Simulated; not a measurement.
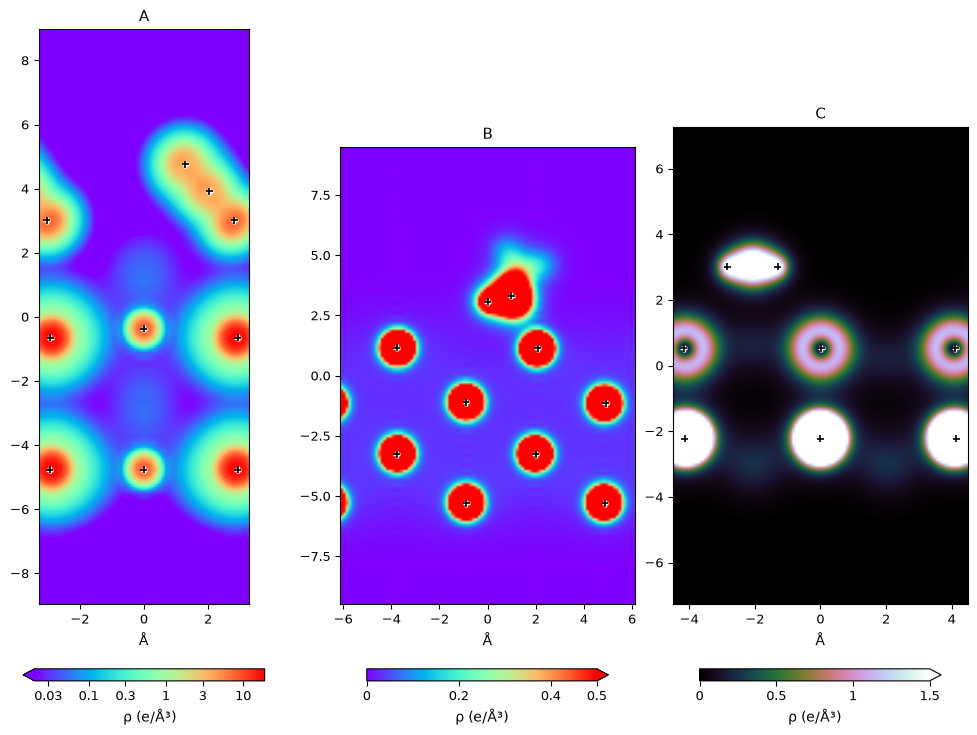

The valence electron density of 3 systems, each on a plane through atoms (crosses mark nuclei in the plane).

These are results of DFT PBE+D3(BJ), scalar-relativistic, plane waves, PAW, not measurements.

System 1: Na16H5CN (slab), the (11̄0) plane of the calculation cell, a cut from vacuum to vacuum. 

System 2: Cd8H2S8O (slab), the (010) plane of the calculation cell, a cut from vacuum to vacuum. Relaxed with some atoms or directions held in place (force components of up to 0.9 eV/Å remain).

System 3: Li8I8N2O (slab), the (100) plane of the calculation cell, a cut from vacuum to vacuum. Relaxed with some atoms or directions held in place (force components of up to 0.5 eV/Å remain).

Match each panel to its system.

Panel A is system 3, Li8I8N2O: the plane holds Li, I, N and O. N–N (1.13 Å): the density is about 3.9 e/Å³ at the midpoint. Panel B is system 1, Na16H5CN: the plane holds Na, N and H. N–H (1.03 Å): the density is about 2.8 e/Å³ at the midpoint. Panel C is system 2, Cd8H2S8O: the plane holds Cd, S and H.

Wall-clock times: PBE+D3(BJ) single point (23 atoms), 28 s; PBE+D3(BJ) relaxation (2 runs, 19 atoms), 4.1 to 5.1 min each. They ran on 4 threads of Arm Neoverse V1 or Arm Neoverse V2. This isn't a like-for-like benchmark. The hosts were shared with other jobs. The program was a development build.
